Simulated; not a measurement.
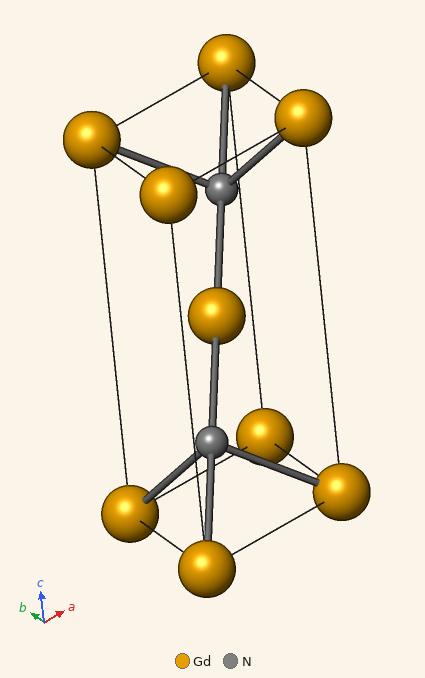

We look at a ball-and-stick model of the crystal slightly off an axis. One cell (the run's own, in a reduced setting) is framed, with atoms on its boundary repeated.

```xyz
4
Lattice="2.5047 -2.5047 0.0000 2.5047 0.0000 -2.5047 5.0095 2.5047 2.5047" Properties=species:S:1:pos:R:3 pbc="T T T"
Gd    0.0000    0.0000    0.0000
Gd    5.0095    0.0000    0.0000
N     7.5142    0.0000    0.0000
N     2.5047    0.0000    0.0000
```

Results below were computed with DFT, PAW plane waves, r2SCAN; the settings were 500 eV cutoff, k-points about 0.35 Å⁻¹ apart, tetrahedron occupations, collinear spins.

### Which magnetic order comes out?

In the lowest state found: ferromagnetic (within this cell). Site moments: 2 Gd +6.9 μB. The net spin moment of the whole cell is 14.0 μB.

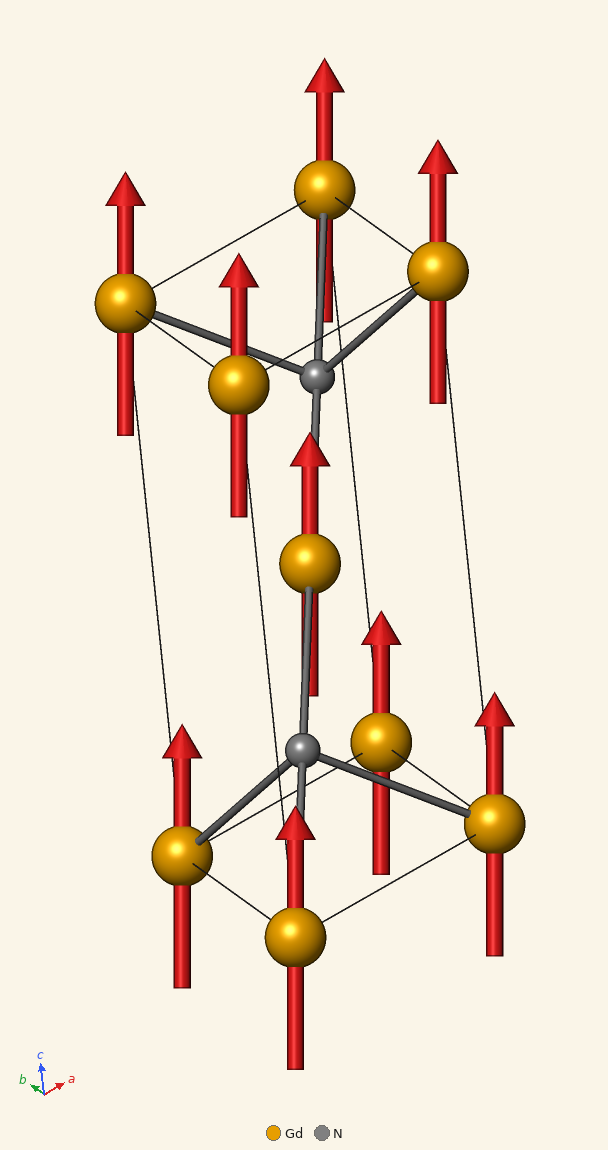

Arrows are the site magnetic moments above 0.25 μB (those induced on non-metal atoms are left out); longer means larger, and red and blue are up and down (without spin-orbit coupling the axis itself is arbitrary).

Where the cell comes from: a structure as deposited in the Crystallography Open Database, scaled to 100.6 % of the listed volume. No relaxation was applied. It went into a calculation with the program.

Timing: the run behind this (4 atoms in its input) took 47 s of wall time on one thread (processor not recorded). The program was a development build.
